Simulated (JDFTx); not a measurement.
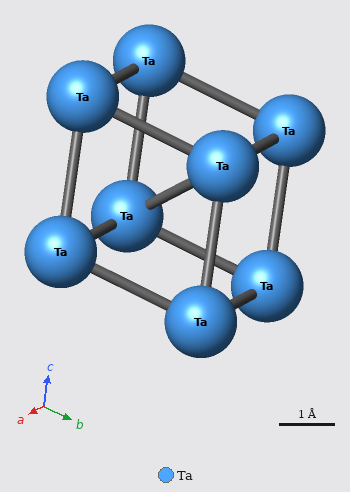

*The structure (ball-and-stick view of the cell of the calculation, seen slightly off an axis).*

Run report: Ta, wannier calculation

System: Ta (P-1, 1 atom in the cell).
Method: Kohn-Sham DFT of a periodic cell, PBEsol with D3(BJ), PseudoDojo-SR-PBEsol-0.4.1-standard, no spin polarisation (JDFTx 1.7.0 (patched build)).

The structure derives from an entry of the Crystallography Open Database.

### Log
```
*************** JDFTx 1.7.0 (patched build) ***************

Input parsed successfully to the following command list (including defaults):
[... the input with its defaults ...]

---------- Setting up symmetries ----------

Non-trivial transmission matrix:
[   1   0   0  ]
[   1   1   0  ]
[   1   0   1  ]
with reduced lattice vectors:
[      3.147503      3.199691      3.186501  ]
[      3.091940     -3.179090      3.126902  ]
[      2.995810      3.030772     -3.069770  ]

Found 2 point-group symmetries of the bravais lattice
Found 2 space-group symmetries with basis
Applied RMS atom displacement 0 bohrs to make symmetries exact.

---------- Initializing the Grid ----------
R =
[     -3.23869      3.19969       3.1865  ]
[      3.14413     -3.17909       3.1269  ]
[      3.03481      3.03077     -3.06977  ]
unit cell volume = 121.44
G =
[   0.014598    1.00787    1.04178  ]
[    0.99035   0.014053    1.04232  ]
[   0.992201    1.01026  0.0122025  ]
Minimum fftbox size, Smin = [  28  28  28  ]
Chosen fftbox size, S = [  28  28  28  ]

---------- Exchange Correlation functional ----------
Initalized PBEsol GGA exchange.
Initalized PBEsol GGA correlation.

---------- Setting up pseudopotentials ----------
Width of ionic core gaussian charges (only for fluid interactions / plotting) set to 0

Reading pseudopotential file 'pseudo/Ta.upf':
  'Ta' pseudopotential, 'PBESOL' functional
  Generated using ONCVPSP code by D. R. Hamann
  13 valence electrons, 4 orbitals, 8 projectors, 1001 radial grid points, with lMax = 3
    5S    l: 0   occupation:  2.0   eigenvalue: -2.683866
    5P    l: 1   occupation:  6.0   eigenvalue: -1.448529
    5D    l: 2   occupation:  3.0   eigenvalue: -0.133056
    6S    l: 0   occupation:  2.0   eigenvalue: -0.201047
  Core radius for overlap checks: 2.22 bohrs.

Initialized 1 species with 1 total atoms.

Folded 1 k-points by 6x6x6 to 216 k-points.

---------- Setting up k-points, bands, fillings ----------
Reduced to 112 k-points under symmetry.
Computing the number of bands and number of electrons
Reading initial fillings from 'run.fillings'.
nElectrons:  13.000000   nBands: 23   nStates: 112

----- Setting up reduced wavefunction bases (one per k-point) -----
average nbasis = 906.282 , ideal nbasis = 905.844

Initializing DFT-D3(BJ) calculator:
	Parameters set for gga-PBEsol functional
	s6:  1.000  s8:  2.949
	a1:  0.447  a2:  6.174
	Per-atom parameters loaded for:
	Ta:  sqrtQ[a0]:  7.706  Rcov[a0]:  2.476  CN: [ 0.00 1.95 2.90 ]

---------- Setting up ewald sum ----------
Optimum gaussian width for ewald sums = 1.945705 bohr.
Real space sum over 2197 unit cells with max indices [  6  6  6  ]
Reciprocal space sum over 2197 terms with max indices [  6  6  6  ]

Computing DFT-D3 correction:
# coordination-number Ta 12.376
# diagonal-C6 Ta 458.77
EvdW_6 =   -0.006884
EvdW_8 =   -0.019905

---------- Allocating electronic variables ----------
Reading eigenvalues from 'run.eigenvals'.
Initializing wave functions:  reading from 'run.wfns'

----- Initializing Supercell corresponding to k-point mesh -----
Lattice vector linear combinations in supercell:
[   6   0   0  ]
[   0   6   0  ]
[   0   0   6  ]
Supercell lattice vectors:
[  -19.4321  19.1981  19.119  ]
[  18.8648  -19.0745  18.7614  ]
[  18.2088  18.1846  -18.4186  ]

---------- Initializing Wannier Function solver ----------

Adding atomic orbitals as trial orbitals (ignoring semicore orbitals):
  Added 6 orbitals each for 1 Ta atoms.
  Ignored 1 semicore bands overall.
  Ignored 3 outer-p bands overall.

---------- Initializing supercell grid for Wannier functions ----------
Setting up finite difference formula on k-mesh ... found a 12 neighbour formula.
nbasis = 1815 for k = [   0.000   0.000   0.000  ]

Computing initial overlaps ... done.
WannierMinimize: Iter:   0  Omega:  4.743345784238218e+01  |grad|_K:  1.561e+00
WannierMinimize: Iter:   1  Omega:  4.533508413464369e+01  |grad|_K:  1.140e+00  alpha:  1.000e+00  linmin: -9.846e-01
WannierMinimize: Iter:   2  Omega:  4.333654404598462e+01  |grad|_K:  9.200e-01  alpha:  1.000e+00  linmin:  4.170e-01
WannierMinimize: Iter:   3  Omega:  4.324370159239374e+01  |grad|_K:  9.260e-01  alpha:  1.000e+00  linmin:  8.788e-01
WannierMinimize: Iter:   4  Omega:  4.281367236633246e+01  |grad|_K:  5.883e-02  alpha:  1.000e+00  linmin:  7.109e-02
WannierMinimize: Iter:   5  Omega:  4.281085033199543e+01  |grad|_K:  3.668e-02  alpha:  1.000e+00  linmin: -7.081e-01
WannierMinimize: Iter:   6  Omega:  4.280829537646798e+01  |grad|_K:  1.972e-02  alpha:  1.000e+00  linmin: -2.769e-01
WannierMinimize: Iter:   7  Omega:  4.280780305295937e+01  |grad|_K:  2.485e-02  alpha:  1.000e+00  linmin:  2.124e-01
WannierMinimize: Iter:   8  Omega:  4.280743752318945e+01  |grad|_K:  1.069e-02  alpha:  1.000e+00  linmin: -4.665e-01
WannierMinimize: Iter:   9  Omega:  4.280726106894880e+01  |grad|_K:  1.152e-02  alpha:  1.000e+00  linmin: -5.193e-01
[... 98 further cycles ...]
WannierMinimize: Iter: 108  Omega:  4.153823789033699e+01  |grad|_K:  1.684e-03  alpha:  1.000e+00  linmin:  4.695e-02
WannierMinimize: Iter: 109  Omega:  4.153823514702078e+01  |grad|_K:  9.957e-04  alpha:  1.000e+00  linmin: -4.031e-01
WannierMinimize: Iter: 110  Omega:  4.153823220002115e+01  |grad|_K:  1.146e-03  alpha:  1.000e+00  linmin: -1.845e-01
WannierMinimize: Iter: 111  Omega:  4.153822923365007e+01  |grad|_K:  1.365e-03  alpha:  1.000e+00  linmin: -1.268e-01
WannierMinimize: Iter: 112  Omega:  4.153822754892936e+01  |grad|_K:  2.667e-03  alpha:  1.000e+00  linmin:  8.000e-02
WannierMinimize: Iter: 113  Omega:  4.153822399628594e+01  |grad|_K:  8.153e-04  alpha:  1.000e+00  linmin: -5.087e-01
WannierMinimize: Iter: 114  Omega:  4.153822295760230e+01  |grad|_K:  6.986e-04  alpha:  1.000e+00  linmin: -3.822e-01
WannierMinimize: Iter: 115  Omega:  4.153822179036565e+01  |grad|_K:  7.672e-04  alpha:  1.000e+00  linmin: -1.418e-01
WannierMinimize: Iter: 116  Omega:  4.153822126629920e+01  |grad|_K:  9.175e-04  alpha:  4.934e-01  linmin:  1.422e-08
WannierMinimize: Iter: 117  Omega:  4.153822071564554e+01  |grad|_K:  4.521e-04  alpha:  1.000e+00  linmin: -1.327e-01
WannierMinimize: Converged (|Delta Omega|<1.000000e-06 for 2 iters).

Optimum spread:
	Omega:  4.153822071564554e+01
	OmegaI: 3.799516385281282e+01

Centers in cartesian coords:
	[ -2.59672e-07 -2.58159e-07 -2.49627e-07 ] spread: 7.57014 bohr^2
	[ -5.17032e-08 4.29472e-08 -4.6938e-08 ] spread: 7.33934 bohr^2
	[ -7.03159e-08 -7.04433e-08 6.46937e-08 ] spread: 7.34053 bohr^2
	[ 3.56691e-09 4.89527e-09 -1.22919e-08 ] spread: 5.99503 bohr^2
	[ 9.33118e-08 -9.9205e-08 -9.25519e-08 ] spread: 7.32222 bohr^2
	[ 2.2374e-10 -3.29602e-09 2.42981e-09 ] spread: 5.97096 bohr^2
Dumping 'wannier.mlwfH' ... done. Relative discarded imaginary part: 7.850635e-06
Done!
```

The run was set up as follows.

### Input file
```
lattice \
   -3.2386888639     3.1996910205     3.1865008834 \
    3.1441276490    -3.1790902657     3.1269022851 \
    3.0348075596     3.0307723329    -3.0697701952
coords-type Cartesian
ion Ta     0.0000000000     0.0000000000     0.0000000000 1

ion-species pseudo/Ta.upf
elec-cutoff 29
elec-ex-corr gga-PBEsol
van-der-waals D3BJ
kpoint-folding 6 6 6
elec-smearing Fermi 0.0018374661
elec-n-bands 23
forces-output-coords Cartesian

wannier-initial-state run.$VAR
wannier-dump-name wannier.$VAR
wannier localizationMeasure FiniteDifference addAtomicOrbitals yes ignorePtillGroup 12 projectionThresholds 0.1 0.9 saveWfnsRealSpace no
wannier-minimize nIterations 1000 energyDiffThreshold 1e-6
```

Run as:
```bash
wannier -c 1 -i wannier.in -o wannier.out
```

### Results in brief

- outcome: converged
- space group (tolerance 0.01 Å): P-1 (2)
- hardware: 1 thread of Arm Neoverse V1, 24 GiB of memory available, shared host
- wall time: 3.3 s
- peak memory: 0.09 GiB

### Notes

Points of doubt noted for this run: coarse mesh; may be a local minimum. Spin–orbit coupling is left out, which matters for Ta.
